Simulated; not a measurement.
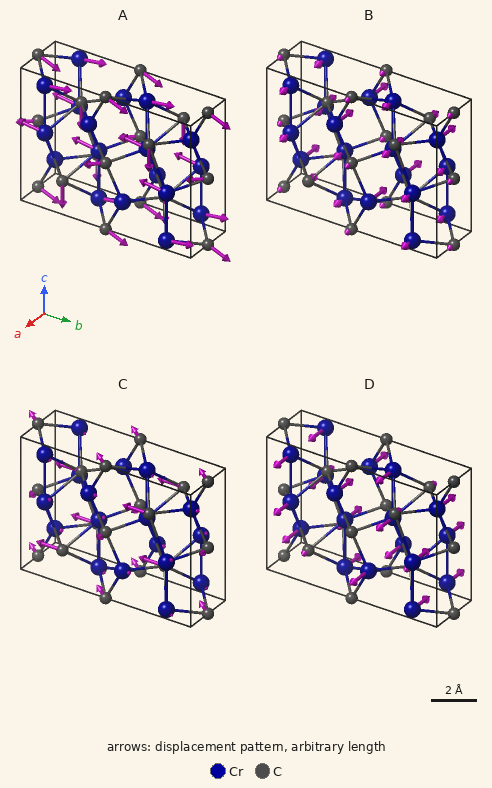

Four optical modes of crystalline Cr$_{3}$C$_{2}$ at the zone centre, in no order. Displacements are drawn as purple arrows; their common scale and sign are arbitrary. Style: ball-and-stick. Shown: the conventional cell (2 times the calculation's cell), from a free direction. Lengths and directions refer to the drawn axes.

All numbers below come from DFT PBE, scalar-relativistic, plane waves, PAW. Set-up: plane-wave cutoff 420 eV; k-point mesh 14 × 14 × 6; occupations fermi dirac; smearing width 0.15 eV; no spin polarisation.

The frequencies depend somewhat on the k-mesh and the smearing.

**Rank the modes by frequency, softest first.**

A (158 cm⁻¹), D (209 cm⁻¹), B (270 cm⁻¹), C (532 cm⁻¹). A, B₁u: The Cr (4c) atoms hardly move; the kinetic energy is shared as Cr 82 %, C 18 %. D, B₁g: The C (4b) atoms stay at rest; all motion is along a; atoms of one kind move against one another, with no net shift of any sublattice; the kinetic energy is shared as Cr 99 %, C 1 %. B, B₃u: The Cr (4c) and C (4c) sublattices move against the Cr (8f) and C (4b) sublattices, along a; the kinetic energy is shared as Cr 96 %, C 4 %. C, B₂u: The kinetic energy is shared as C 88 %, Cr 12 %. The crystal is metallic in this run.

The PBE phonon run behind this took 17 min (wall time) on 4 threads of Intel Xeon Platinum 8259CL (Skylake/Cascade Lake), with a peak memory of 5.6 GiB. Launch command: `dft run input.yaml --threads 4 --pin off --max-ram 8192MiB --backend cpu --events-out ev --progress --plain --runs-dir out`. The host was shared with other jobs. The program was a development build.
